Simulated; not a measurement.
```cif
data_structure
_symmetry_space_group_name_H-M 'P 1'
_symmetry_Int_Tables_number 1
_cell_length_a 4.1569
_cell_length_b 4.1569
_cell_length_c 9.1543
_cell_angle_alpha 90.000
_cell_angle_beta 90.000
_cell_angle_gamma 90.000
_cell_volume 158.18
loop_
_atom_site_label
_atom_site_type_symbol
_atom_site_fract_x
_atom_site_fract_y
_atom_site_fract_z
_atom_site_occupancy
La1 La 0.00000 0.50000 0.13500 1
La2 La 0.50000 0.00000 0.86500 1
O1 O 0.00000 0.00000 0.00000 1
O2 O 0.50000 0.50000 0.00000 1
I1 I 0.00000 0.50000 0.66000 1
I2 I 0.50000 0.00000 0.34000 1
```

Space group P4/nmm; not relaxed (largest force 0.7 eV/Å).

Level of theory: DFT, PAW plane waves, PBE.

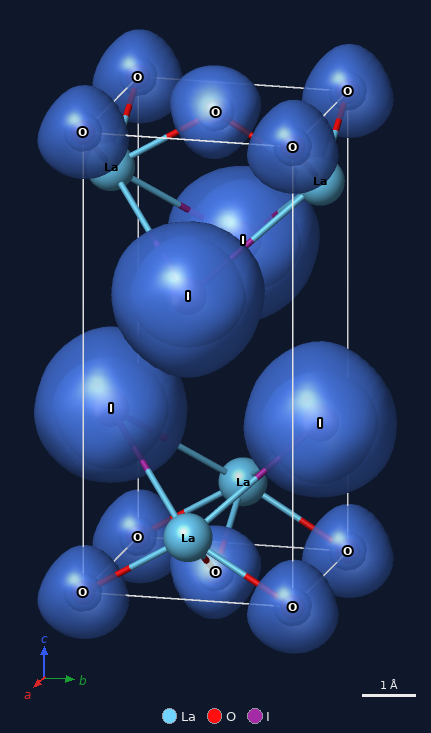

LaIO. Isosurface of the ELF at 0.7 (blue), seen slightly off an axis. Core shells are left out. Sticks mark near contacts.

In a PAW calculation such maps are meaningful between the atoms, not at the nuclei.

**What do the ELF domains correspond to?**

The ELF exceeds this value in two regions wrapped around I (the valence shell of each) and two regions wrapped around O (the valence shell of each), counted in one cell of 6 atoms. Any copies at cell faces, edges or corners count once. Profiles from the grid: La–O (2.42 Å): the ELF is about 0.25 at the midpoint; a largely ionic contact. La–I (3.49 Å): the ELF peaks at about 0.75 in the valence shell of I, 1.3 Å from its nucleus, and drops to about 0.10 between the two atoms: an ionic contact with no shared pair.

**Does the calculation give a band gap?**

It is gapped, with a Kohn–Sham gap of 3.1 eV at the computed k-points (the band edges may lie off the mesh, which would make the gap smaller).

Cost: the run behind this (6 atoms in its input) needed 39 s on one thread (processor not recorded). The program was a development build.
